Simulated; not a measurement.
System: Ru, space group P6_3/mmc (No. 194).

Structure:
```yaml
crystal:
  lattice:
    - [2.68952, 0.00000, 0.00000]
    - [-1.34476, 2.32920, 0.00000]
    - [0.00000, 0.00000, 4.25192]
  atoms:
    - { symbol: Ru, position: [0.33333, 0.66667, 0.25000] }
    - { symbol: Ru, position: [0.66667, 0.33333, 0.75000] }
```

Input of one of the runs behind the figure:
```
crystal:
  lattice:
    - [2.7058, 0.0, 0.0]
    - [-1.3529, 2.3432915376, 0.0]
    - [0.0, 0.0, 4.2819]
  atoms:
    - { symbol: Ru, position: [0.3333333333, 0.6666666667, 0.25] }
    - { symbol: Ru, position: [0.6666666667, 0.3333333333, 0.75] }
basis:
  ecutwfc: 420
kpoints:
  mp_grid: { grid: [18, 18, 10] }
hamiltonian:
  xc: pbesol
scf:
  occupations: { method: gaussian, width: 0.1 }
output:
  forces: true
  stress: true
  eigenvalues: true
relax:
  adjacent_minimum: "off"
  f_tol: 0.005
  max_steps: 80
  cell: { stress_tol: 0.05 }
```

Launched with:
```bash
dft run input.yaml --threads 1 --pin off --max-ram 2560MiB --backend cpu --events-out ev --progress --plain --runs-dir out
```

How it was computed, with an electronic-structure code: third-order Birch-Murnaghan fit to density functional energies at scaled volumes of the given relaxed cell, shape and atoms relaxed at each volume; energies count from the fitted minimum; plane waves with PAW datasets, Γ-centred k mesh. Level: PBEsol, no spin polarisation.

| setting | value |
| --- | --- |
| wave cutoff | 420 eV |
| k mesh | 18×18×10 |
| occupations | Gaussian |
| smearing width | 0.1 eV |

Predict the energy above the minimum and pressure against volume. The volume takes the values 11.720, 12.119, 12.519, 12.918, 13.318, 13.717, 14.117, 14.650 Å³/atom.

A third-order Birch–Murnaghan fit gives V0 = 13.32 Å³/atom, B0 = 346 GPa and B′ = 4.8. The energy above the minimum is 264.7 meV/atom at volume 11.720 Å³/atom and 119.9 meV/atom at 14.650 Å³/atom; the lowest computed point is at volume 13.318 Å³/atom (0.0 meV/atom). The pressure falls from 60.03 GPa at volume 11.720 Å³/atom to −26.20 GPa at 14.650 Å³/atom, and changes sign near 13.32 Å³/atom. The solid is metallic at every point.

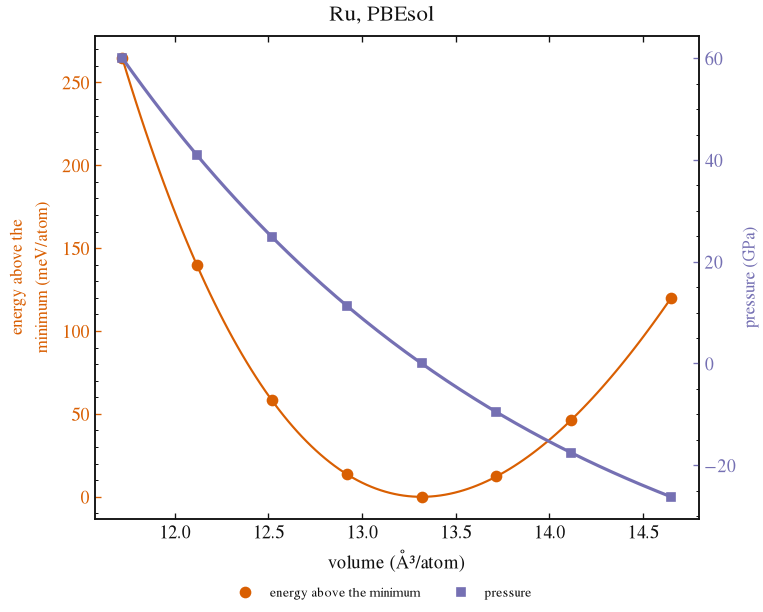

Caveats: far from the equilibrium volume.

Run times: 7 of the runs behind this (PBEsol fixed-volume relaxation; inputs of 2 atoms) took 35 to 44 s of wall time each (median 38 s), on one thread of Arm Neoverse N1. The hosts were shared, and the program was a development build.
